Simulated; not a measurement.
## Run report: Al$_{36}$H, single-point calculation (part 1 of 2)

- system: Al$_{36}$H (slab, 37 atoms in the cell)
- method: DFT PBE+D3(BJ), scalar-relativistic, plane waves, PAW, PAW set soft_1, no spin polarisation

The structure derives from a Materials Project entry.

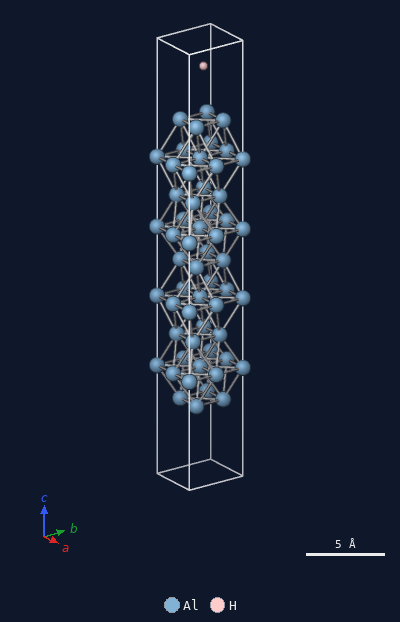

*The input geometry (ball-and-stick view of the cell of the calculation, with the vacuum cut short, seen slightly off an axis).*

Input file
```yaml
crystal:
  lattice:
    - [5.6288445219, 0.0, 0.0]
    - [-2.8144222609, 4.8747223499, 0.0]
    - [0.0, 0.0, 35.907356208]
  atoms:
    - { symbol: Al, position: [0.1666666667, 0.3333333333, 0.1113977865] }
    - { symbol: Al, position: [0.1666666667, 0.8333333333, 0.1113977865] }
    - { symbol: Al, position: [0.6666666667, 0.3333333333, 0.1113977865] }
    - { symbol: Al, position: [0.6666666667, 0.8333333333, 0.1113977865] }
    - { symbol: Al, position: [0.0, 0.0, 0.1757372983] }
    - { symbol: Al, position: [0.0, 0.5, 0.1757372983] }
    - { symbol: Al, position: [0.5, 0.0, 0.1757372983] }
    - { symbol: Al, position: [0.5, 0.5, 0.1757372983] }
    - { symbol: Al, position: [0.3333333333, 0.1666666667, 0.2400768102] }
    - { symbol: Al, position: [0.3333333333, 0.6666666667, 0.2400768102] }
    - { symbol: Al, position: [0.8333333333, 0.1666666667, 0.2400768102] }
    - { symbol: Al, position: [0.8333333333, 0.6666666667, 0.2400768102] }
    - { symbol: Al, position: [0.0, 0.0, 0.3044163221] }
    - { symbol: Al, position: [0.0, 0.5, 0.3044163221] }
    - { symbol: Al, position: [0.5, 0.0, 0.3044163221] }
    - { symbol: Al, position: [0.5, 0.5, 0.3044163221] }
    - { symbol: Al, position: [0.1666666667, 0.3333333333, 0.3682539347] }
    - { symbol: Al, position: [0.1666666667, 0.8333333333, 0.3682539347] }
    - { symbol: Al, position: [0.6666666667, 0.3333333333, 0.3682539347] }
    - { symbol: Al, position: [0.6666666667, 0.8333333333, 0.3682539347] }
    - { symbol: Al, position: [0.0, 0.0, 0.4320699059] }
    - { symbol: Al, position: [0.0, 0.5, 0.4320699059] }
    - { symbol: Al, position: [0.5, 0.0, 0.4320699059] }
    - { symbol: Al, position: [0.5, 0.5, 0.4320699059] }
    - { symbol: Al, position: [0.3333333333, 0.1666666667, 0.4967844642] }
    - { symbol: Al, position: [0.3333333333, 0.6666666667, 0.4967844642] }
    - { symbol: Al, position: [0.8333333333, 0.1666666667, 0.4967844642] }
    - { symbol: Al, position: [0.8333333333, 0.6666666667, 0.4967844642] }
    - { symbol: Al, position: [0.0, 0.0, 0.5611166564] }
    - { symbol: Al, position: [0.0, 0.5, 0.5611166564] }
    - { symbol: Al, position: [0.5, 0.0, 0.5611166564] }
    - { symbol: Al, position: [0.5, 0.5, 0.5611166564] }
    - { symbol: Al, position: [0.1666666667, 0.3333333333, 0.6268174153] }
    - { symbol: Al, position: [0.1666666667, 0.8333333333, 0.6268174153] }
    - { symbol: Al, position: [0.6666666667, 0.3333333333, 0.6268174153] }
    - { symbol: Al, position: [0.6666666667, 0.8333333333, 0.6268174153] }
    - { symbol: H, position: [0.3333333333, 0.6666666667, 0.7215055338] }
basis:
  ecutwfc: 420
kpoints:
  mp_grid: { grid: [6, 6, 1] }
hamiltonian:
  xc: pbe
  pseudopotentials: { kind: paw, paw: { folder: soft_1 } }
  dispersion: d3bj
scf:
  occupations: { method: gaussian, width: 0.1 }
output:
  forces: true
  eigenvalues: true
efield:
  axis: 3
  dipole_correction: true
  ramp_width: 0.04
```

Hardware: 2 threads of Intel Xeon @ 2.50GHz (Skylake/Cascade Lake), 32 GiB of memory available, shared host.

Launched with:
```bash
dft run input.yaml --threads 2 --pin off --max-ram 6144MiB --backend cpu --events-out ev --progress --plain --runs-dir out
```

The program's output
```
Engine: dft, x86_64-unknown-linux-gnu
Pseudopotentials: kind: paw
Pseudopotential: Al, paw, valence charge 3, recommended cutoff 420 eV (normal), [file]
Pseudopotential: H, paw, valence charge 1, recommended cutoff 420 eV (normal), [file]
Functional definition: PBE
  parameter kappa = 0.804
  parameter beta = 0.06672455060314922
  exchange = pbe_x(kappa = kappa, mu = beta*pi^2/3)
  correlation = pbe_c(beta = beta)
Crystal: 37 atoms, lattice volume = 985.264 Å³
Basis set: ecut = 420 eV, 19261 PW (Γ), exchange–correlation on 80×80×486 points (8 copies of the dense FFT grid, shifted against one another)
Bands: 92, of which v1, the nominal top of the filled ones, is band 55 counted from 1 (54 counted from 0)
Symmetry: 6 space group operations
Space group: P3m1 (ITA 156), of the structure as read, at distance tolerance 1.0e-4 Å
k-points: 7 of 36 (time reversal used)
Non-local potential: Al, projectors of the file, l = 0: 2, l = 1: 2, l = 2: 1
Non-local potential: H, projectors of the file, l = 0: 2, l = 1: 1
PAW form: soft (Blöchl's): semilocal exchange-correlation on the pseudo side does not see the compensation charge
PAW one-centre angular grid: Al, 110 points (default); XC on 64 Gauss nodes
PAW one-centre angular grid: H, 110 points (default); XC on 64 Gauss nodes
Initial wavefunctions: pseudopotential atomic-orbital guess
Functional: x = pbe(κ = 0.804, μ = 0.2195149727645171), c = pbe(β = 0.06672455060314922)
SCF iter   1: F=—  HF=-19374.941617 eV  |F-HF|=—  |Δ(HF+E_count)|=         —  Δρ=2.39e-2  dr2=9.97e1  ethr=3.10e-3  p=-0.000 e·Å  D=-2.14e-7 V/Å  ΔV_dip=0.00 eV  dr2_dipole=1.16e1  V_vac-E_F(+/−)=6.96/6.96 eV  ⟨swp⟩=8.4  Hψ=3702  notcnv=0  defer=9
efield: sawtooth ramp at fractional position 0.8965 (placed from the atoms, in the widest stretch of the axis that holds none; the zero of the levels goes with the place), width 0.0400; the density the first Hamiltonian is built on has a dipole p = -0.000 e·Å; the dipole correction subtracts the counter field D = -2.14e-7 V/Å, which shifts the + side's vacuum level by +0.00 eV against the − side's; the planar-averaged density in the ramp window peaks in size at 5.8e-7 e/Å³
preconditioner: auto → LDOS  [metal: Δε(μ)=0.057 eV  Ē_g=6.783 eV  σ=0.100 eV  W_gap=0.29  n_scr=110 (ndim 8)  ℏωp=12.4 eV  f_vac=0.324  D(μ)=19.72/eV (n_scr^D=122)  β→1.0]
SCF iter   2: F=—  HF=-19371.331236 eV  |F-HF|=—  |Δ(HF+E_count)|=    3.61e0  Δρ=1.21e-2  dr2=5.71e0  ethr=3.10e-3  p=-0.279 e·Å  D=-5.12e-2 V/Å  ΔV_dip=1.84 eV  dr2_dipole=3.64e0  V_vac-E_F(+/−)=6.00/4.16 eV  ⟨swp⟩=3.0  Hψ=1180  notcnv=0  defer=189
SCF iter   3: F=—  HF=-19371.932956 eV  |F-HF|=—  |Δ(HF+E_count)|=   6.02e-1  Δρ=1.59e-2  dr2=2.38e1  ethr=3.10e-3  p=-0.422 e·Å  D=-7.75e-2 V/Å  ΔV_dip=2.78 eV  dr2_dipole=2.30e1  V_vac-E_F(+/−)=7.02/4.24 eV  ⟨swp⟩=3.3  Hψ=797  notcnv=0  defer=189  recentre
SCF iter   4: F=—  HF=-19371.190327 eV  |F-HF|=—  |Δ(HF+E_count)|=   7.43e-1  Δρ=3.52e-3  dr2=7.39e-1  ethr=3.10e-3  p=-0.310 e·Å  D=-5.70e-2 V/Å  ΔV_dip=2.05 eV  dr2_dipole=3.35e-1  V_vac-E_F(+/−)=6.19/4.15 eV  ⟨swp⟩=1.4  Hψ=752  notcnv=0  defer=189
SCF iter   5: F=—  HF=-19371.187771 eV  |F-HF|=—  |Δ(HF+E_count)|=   2.56e-3  Δρ=2.02e-3  dr2=3.55e-1  ethr=6.78e-4  p=-0.333 e·Å  D=-6.12e-2 V/Å  ΔV_dip=2.20 eV  dr2_dipole=3.73e-1  V_vac-E_F(+/−)=6.29/4.09 eV  ⟨swp⟩=1.6  Hψ=608  notcnv=0  defer=189
SCF iter   6: F=—  HF=-19371.185381 eV  |F-HF|=—  |Δ(HF+E_count)|=   2.39e-3  Δρ=5.17e-4  dr2=1.26e-2  ethr=3.26e-4  p=-0.326 e·Å  D=-5.98e-2 V/Å  ΔV_dip=2.15 eV  dr2_dipole=6.24e-3  V_vac-E_F(+/−)=6.23/4.09 eV  ⟨swp⟩=1.4  Hψ=515  notcnv=0  defer=189
SCF iter   7: F=—  HF=-19371.183834 eV  |F-HF|=—  |Δ(HF+E_count)|=   1.55e-3  Δρ=3.16e-4  dr2=4.27e-3  ethr=1.16e-5  p=-0.326 e·Å  D=-5.99e-2 V/Å  ΔV_dip=2.15 eV  dr2_dipole=1.99e-3  V_vac-E_F(+/−)=6.23/4.08 eV  ⟨swp⟩=1.6  Hψ=613  notcnv=0  defer=189
SCF iter   8: F=—  HF=-19371.183888 eV  |F-HF|=—  |Δ(HF+E_count)|=   5.46e-5  Δρ=1.57e-4  dr2=1.13e-3  ethr=3.92e-6  p=-0.326 e·Å  D=-5.98e-2 V/Å  ΔV_dip=2.15 eV  dr2_dipole=7.93e-4  V_vac-E_F(+/−)=6.22/4.07 eV  ⟨swp⟩=1.3  Hψ=457  notcnv=0  defer=189
SCF iter   9: F=—  HF=-19371.183894 eV  |F-HF|=—  |Δ(HF+E_count)|=   6.05e-6  Δρ=7.56e-5  dr2=3.79e-4  ethr=1.04e-6  p=-0.326 e·Å  D=-5.98e-2 V/Å  ΔV_dip=2.15 eV  dr2_dipole=3.24e-4  V_vac-E_F(+/−)=6.22/4.07 eV  ⟨swp⟩=1.9  Hψ=480  notcnv=0  defer=189
SCF iter  10: F=—  HF=-19371.183896 eV  |F-HF|=—  |Δ(HF+E_count)|=   1.27e-6  Δρ=3.06e-5  dr2=5.99e-5  ethr=3.48e-7  p=-0.326 e·Å  D=-5.98e-2 V/Å  ΔV_dip=2.15 eV  dr2_dipole=4.97e-5  V_vac-E_F(+/−)=6.22/4.07 eV  ⟨swp⟩=1.3  Hψ=459  notcnv=0  defer=189
SCF iter  11: F=—  HF=-19371.184020 eV  |F-HF|=—  |Δ(HF+E_count)|=   1.24e-4  Δρ=9.37e-6  dr2=4.65e-6  ethr=5.49e-8  p=-0.325 e·Å  D=-5.98e-2 V/Å  ΔV_dip=2.15 eV  dr2_dipole=3.55e-6  V_vac-E_F(+/−)=6.22/4.07 eV  ⟨swp⟩=1.6  Hψ=708  notcnv=0  defer=189
SCF iter  12: F=—  HF=-19371.184021 eV  |F-HF|=—  |Δ(HF+E_count)|=   5.00e-7  Δρ=2.52e-6  dr2=1.24e-6  ethr=4.27e-9  p=-0.325 e·Å  D=-5.97e-2 V/Å  ΔV_dip=2.14 eV  dr2_dipole=5.73e-7  V_vac-E_F(+/−)=6.22/4.07 eV  ⟨swp⟩=2.4  Hψ=777  notcnv=0  defer=189
SCF iter  13: F=-19371.184021 eV  HF=-19371.184021 eV  |F-HF|=5.96e-9  |Δ(HF+E_count)|=   4.28e-8  Δρ=7.08e-7  dr2=1.43e-8  ethr=9.17e-11  p=-0.325 e·Å  D=-5.97e-2 V/Å  ΔV_dip=2.14 eV  dr2_dipole=1.65e-10  V_vac-E_F(+/−)=6.22/4.07 eV  ⟨swp⟩=42.1  Hψ=5636  notcnv=0
SCF 1 converged in 13 iterations: F = -19371.184021 eV  dr2 = 1.43e-8
  greatest PAW one-centre occupation: 0.461 electrons in one spin orbital (limit 2), on the Al atom at site 3 (counted from 0), in its partial waves of l = 0
```

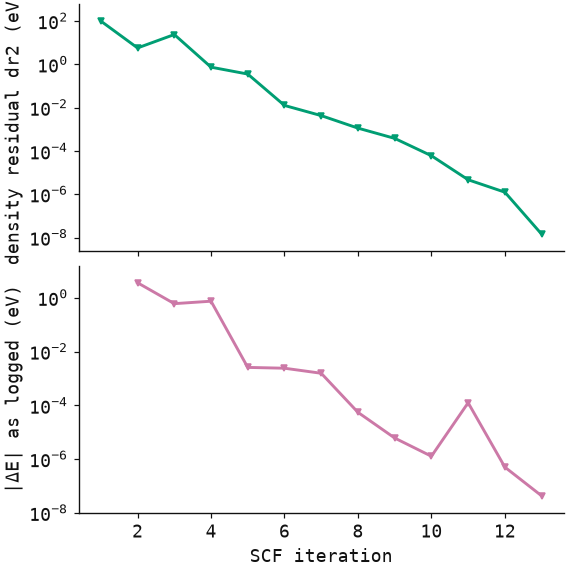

*Convergence of the self-consistent field: density residual dr2 and size of the energy change against the SCF iteration.*

The residual comes down, with one marked jump up, by a factor of about 4, at step 3.

```
SCF converged after 13 iterations
Free energy (F): -19371.184021 eV
Harris-Foulkes:  -19371.184021 eV  (|F-HF|=5.96e-9)
Internal energy: -19371.085624 eV  (E = F + TS)
E sigma→0 (E₀):  -19371.134822 eV
Entropy (-TS):   -0.098397 eV (-2.659 meV/atom)
Fermi energy:    2.682085 eV
Dipole field:    D = -0.059743 V/Å  (p = -0.325298 e·Å, saw-weighted, corrected)
Work function:   Φ+ = 6.2155 eV   Φ− = 4.0703 eV
Levels:          The Fermi level and band energies are counted from a zero that moves with the ramp; work functions are not
--- Per-component energies (eV) ---
  E_band       = -179.283781
  E_kinetic    = 825.673212
  E_local      = -39693.508691  (includes V_loc(G=0)·N_el)
  E_nonlocal   = 365.201895
  E_hartree    = 19760.025699
  E_xc         = -1363.638551
  E_vxc        = -1058.461298  (∫ρ·V_xc dr)
  E_paw        = -16900.699942  (= ΣΔE_a)
  E_vpaw       = -127.823455  (= ΣTr[D̂ρ^β])
  E_aug_tail   = -0.000794  (compensation charges beyond the density's cutoff)
  E_efield     = 0.009717  (sawtooth field / dipole correction)
  E_vefield    = -10.431435  (∫n·V_field dr)
  E_ewald      = 17647.103946
  E_disp       = -11.252113  (pairwise vdW)
  E_smearing   = -0.098397  (= −TS)
  E_closure    = 0.000000  (closes the sum)
  Σ components = -19371.184021   (vs F -19371.184021, Δ=0.00e0)
```

The PBE+D3(BJ) single point behind this (37 atoms in its input) took 40 s on 2 threads of Intel Xeon Platinum 8259CL (Skylake/Cascade Lake). The machine was shared, so the time is rough. The program was a development build.
